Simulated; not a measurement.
Crystal: MnH2O2, the end point of a relaxation with DFT LDA, scalar-relativistic, plane waves, PAW.

```xyz
5
Lattice="3.2487 0.0000 0.0000 -1.6243 2.8134 0.0000 0.0000 0.0000 4.4324" Properties=species:S:1:pos:R:3 pbc="T T T"
Mn    0.0000    0.0000    0.0000
H     0.0000    1.8756    2.0378
H     1.6243    0.9378    2.3945
O     0.0000    1.8756    1.0554
O     1.6243    0.9378    3.3769
```

### What does its first Brillouin zone look like, and which path through it is standard?

It has a primitive hexagonal lattice (hP; extended symbol hP2). The zone is a hexagonal prism in its combinatorial type: 8 faces (6 with 4 edges, 2 with 6 edges), 18 edges, 12 vertices. Path: Γ–M–K–Γ–A–L–H–A | L–M | H–K.

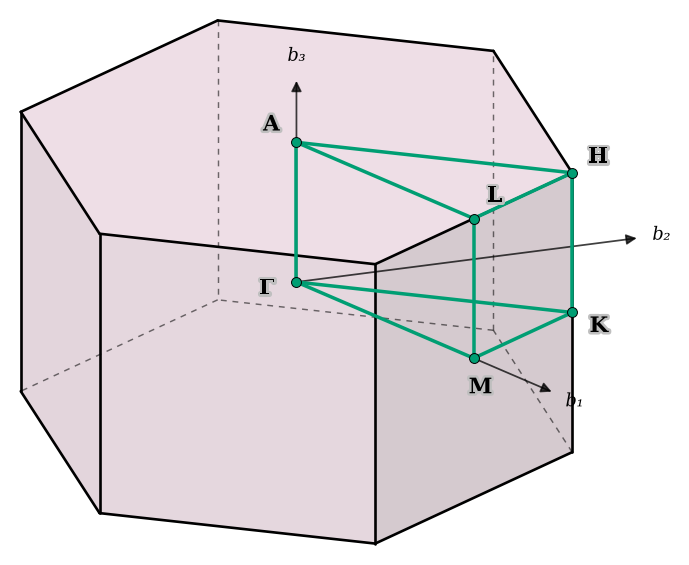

Labels and path follow the convention of Hinuma et al. (2017), as computed by seekpath; the arrows show the directions of the reciprocal primitive vectors b₁, b₂, b₃, in which coordinates are given; lengths include the factor 2π.

```
point   k₁   k₂   k₃  length of k (1/Å)
    Γ    0    0    0              0.000
    A    0    0  1/2              0.709
    K  1/3  1/3    0              1.289
    H  1/3  1/3  1/2              1.471
    M  1/2    0    0              1.117
    L  1/2    0  1/2              1.323
```

Cost: the LDA cell relaxation behind this (5 atoms in its input) took 2.7 min (wall time) on one thread (processor not recorded). The program was a development build.
